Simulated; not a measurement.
# Al6P6H (cell charge +1, with a compensating background) (cell with a defect): what the fields show

The calculation's input:

```
crystal:
  lattice:
    - [-5.5065207324, -2.7532603662, 2.7532603662]
    - [-2.7532603662, 2.7532603662, 5.5065207324]
    - [-5.5065207324, 2.7532603662, -2.7532603662]
  atoms:
    - { symbol: Al, position: [0.1666666667, 0.6666666667, 0.5] }
    - { symbol: Al, position: [0.6666666667, 0.6666666667, 0.0] }
    - { symbol: Al, position: [0.5, 0.0, 0.5] }
    - { symbol: Al, position: [0.0, 0.0, 0.0] }
    - { symbol: Al, position: [0.3333333333, 0.3333333333, 0.0] }
    - { symbol: Al, position: [0.8333333333, 0.3333333333, 0.5] }
    - { symbol: P, position: [0.125, 1.0, 0.625] }
    - { symbol: P, position: [0.625, 1.0, 0.125] }
    - { symbol: P, position: [0.4583333333, 0.3333333333, 0.625] }
    - { symbol: P, position: [0.9583333333, 0.3333333333, 0.125] }
    - { symbol: P, position: [0.2916666667, 0.6666666667, 0.125] }
    - { symbol: P, position: [0.7916666667, 0.6666666667, 0.625] }
    - { symbol: H, position: [0.7754870252, 0.1296021299, -0.270823021] }
total_charge: 1
basis:
  ecutwfc: 420
kpoints:
  mp_grid: { grid: [4, 4, 4] }
hamiltonian:
  xc: pbe
  pseudopotentials: { kind: paw, paw: { folder: soft_1 } }
scf:
  occupations: { method: gaussian, width: 0.05 }
output:
  forces: true
  stress: true
  eigenvalues: true
  write_density: true
  write_potential: true
  elf: true
  volumetric_format: npy
```

Launched as:

```sh
dft run input.yaml --threads 4 --pin off --max-ram 8192MiB --backend cpu --events-out ev --progress --plain --runs-dir out
```

Not relaxed (largest force 1.2 eV/Å); PAW files of the earlier set (soft_1).

Computed with DFT PBE, scalar-relativistic, plane waves, PAW.

Core electrons are frozen (PAW), and the valence fields are smoothed inside the atomic spheres.

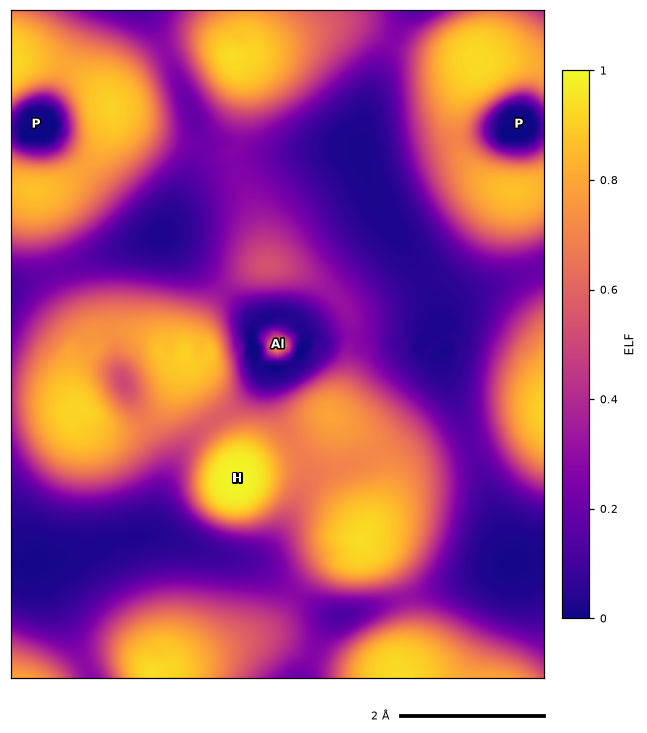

Figure 1. Electron localisation function on the (011) plane of the calculation cell.

**Describe what can be read from this map.**

The plane passes through Al, P and H nuclei.
Atoms just off the plane (Al, 0.7 Å away and P, 0.5 Å away) can leave unmarked features too.
Al–H (1.96 Å): the ELF climbs to about 1 towards the hydrogen.

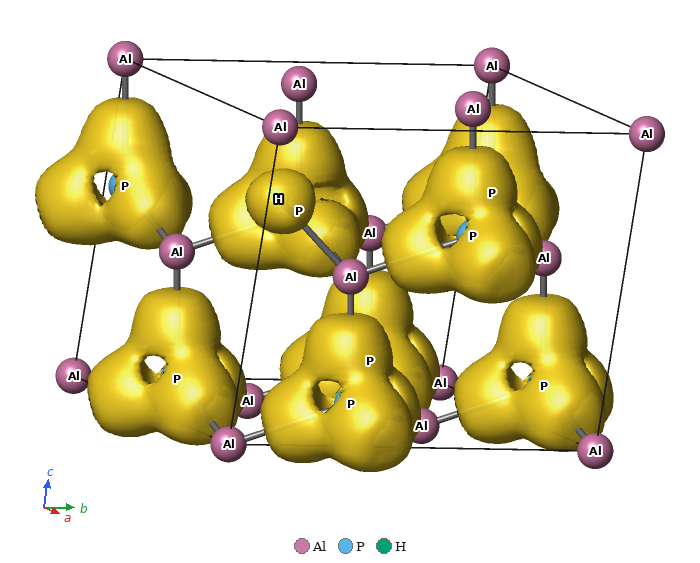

Figure 2. Isosurface of the ELF at 0.75 (yellow), seen slightly off an axis. Only the valence region is drawn (cores and ρ < 0.01 e/Å³ removed). Sticks mark near contacts.

**Describe the localisation domains.**

At this value the surface marks out one region around a hydrogen nucleus and six regions on P in which the atom's valence shell and bonds are merged, counted in one cell of 13 atoms. Any copies at cell faces, edges or corners count once.


 Al–P (2.38 Å): the ELF peaks at about 0.95 between the atoms; a shared electron pair.

**Metal or insulator at this level of theory?**

It is gapped, with a Kohn–Sham gap of 0.33 eV on the k-point mesh, an upper bound to the gap of this method.

Run time: the PBE single point behind this (13 atoms in its input) took 19 s on 4 threads of Arm Neoverse N1, with a peak memory of 0.65 GiB. The host was shared, and the program was a development build.
